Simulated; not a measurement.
## Electronic structure of GaSe (slab) in real space

The calculation's input:

```
crystal:
  lattice:
    - [3.9586393354, 0.0, 0.0]
    - [-1.9793196677, 3.2650306941, 0.0]
    - [0.0, 0.0, 35.5909627654]
  atoms:
    - { symbol: Se, position: [0.3333333333, 0.6666666667, 0.4324588079] }
    - { symbol: Ga, position: [0.6666666667, 0.3333333333, 0.4656594964] }
    - { symbol: Ga, position: [0.6666666667, 0.3333333333, 0.5343699537] }
    - { symbol: Se, position: [0.3333333333, 0.6666666667, 0.5675699562] }
  periodic: [true, true, false]
basis:
  ecutwfc: 420
kpoints:
  mp_grid: { grid: [12, 12, 1] }
  band_path:
    path:
      - [0, 0, 0]
      - [0.5, 0, 0]
      - [0.3333333333333, 0.3333333333333, 0]
      - [0, 0, 0]
    npoints: 8
hamiltonian:
  xc: pbe
  dispersion: d3bj
scf:
  occupations: { method: gaussian, width: 0.02 }
output:
  forces: true
  stress: true
  eigenvalues: true
  write_density: true
  write_potential: true
  elf: true
  volumetric_format: npy
relax:
  adjacent_minimum: "off"
  f_tol: 0.01
  max_steps: 40
```

Command:

```sh
dft run input.yaml --threads 2 --pin off --max-ram 5120MiB --backend cpu --events-out ev --progress --plain --runs-dir out
```

The fields are those of the relaxed geometry.

Changed on purpose from its base cell (strain along x +0.050, atoms relaxed).

All numbers below come from DFT PBE+D3(BJ), scalar-relativistic, plane waves, PAW.

Core electrons are frozen (PAW), and the valence fields are smoothed inside the atomic spheres.

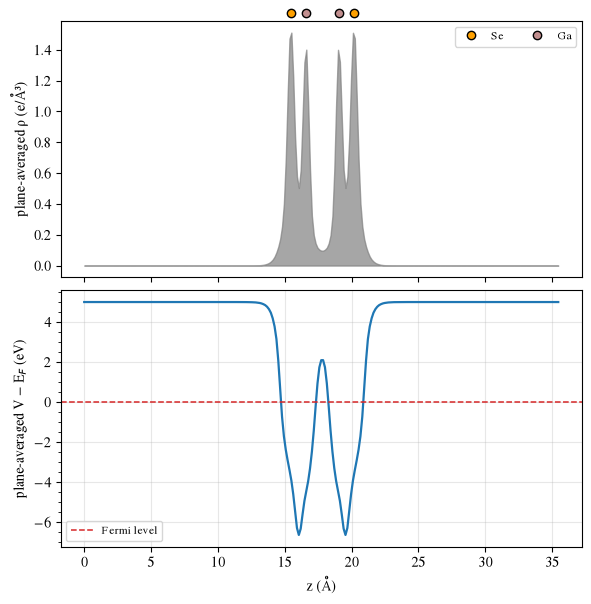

Figure 1. Plane average of the electrostatic potential (local pseudopotential plus Hartree) felt by an electron and of the valence charge density (pseudo) across the slab. Circles mark the heights of the atoms.

How far above the Fermi level of the calculation is the vacuum level?

Answer. 5.0 eV. The slab has a gap, so where the Fermi level lies in it, or at its edge, is a convention, and this isn't a work function in the metallic sense.

How thick is the slab, and how wide the vacuum?

Answer. The outermost nuclei are 4.7 Å apart, in 4 atomic planes; the rest of the cell's height, 30.9 Å, is vacuum.

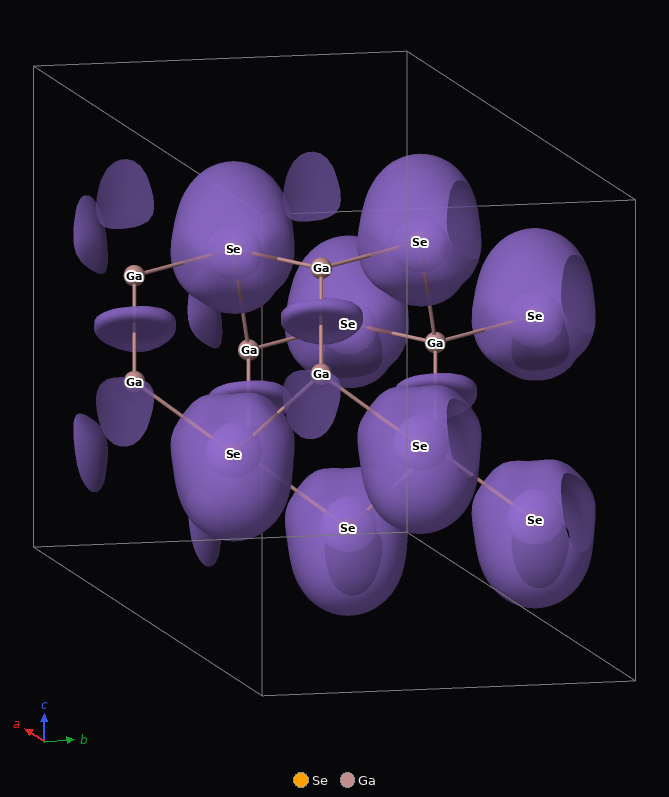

Figure 2. Isosurface of the ELF at 0.65 (purple), seen at an oblique angle. Only the valence region is drawn (cores and ρ < 0.01 e/Å³ removed). Sticks mark near contacts.

Where are the electrons localised?

Answer. At this value the surface marks out one region between bonded Ga–Ga atoms (shared pairs) and two regions on Se in which the atom's valence shell and bonds are merged, counted in one cell of 4 atoms. Counts are for one cell; the picture repeats the cell along the surface. Along the contacts the grid gives the following. Ga–Ga (2.45 Å): the ELF peaks at about 0.70 between the atoms. Ga–Se (2.48 Å): the ELF is about 0.70 at the midpoint.

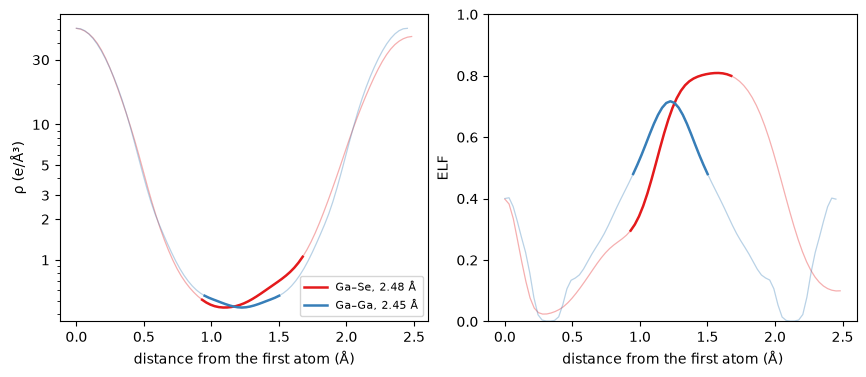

Figure 3. Valence pseudo-density and electron localisation function along straight lines between neighbouring atoms. Thin, pale parts lie inside the atomic spheres.

What can be read from the curves?

Answer. Ga–Se (2.48 Å): the density is about 0.48 e/Å³ at the midpoint; the ELF is about 0.70 at the midpoint.
Ga–Ga (2.45 Å): ρ is about 0.45 e/Å³ halfway; the ELF peaks at about 0.70 between the atoms.

Run time: the PBE+D3(BJ) relaxation behind this (4 atoms in its input) took 6 min of wall time on 2 threads of Intel Xeon at 2.5 GHz (Skylake/Cascade Lake), with a peak memory of 0.99 GiB. The host was shared with other jobs. The program was a development build.
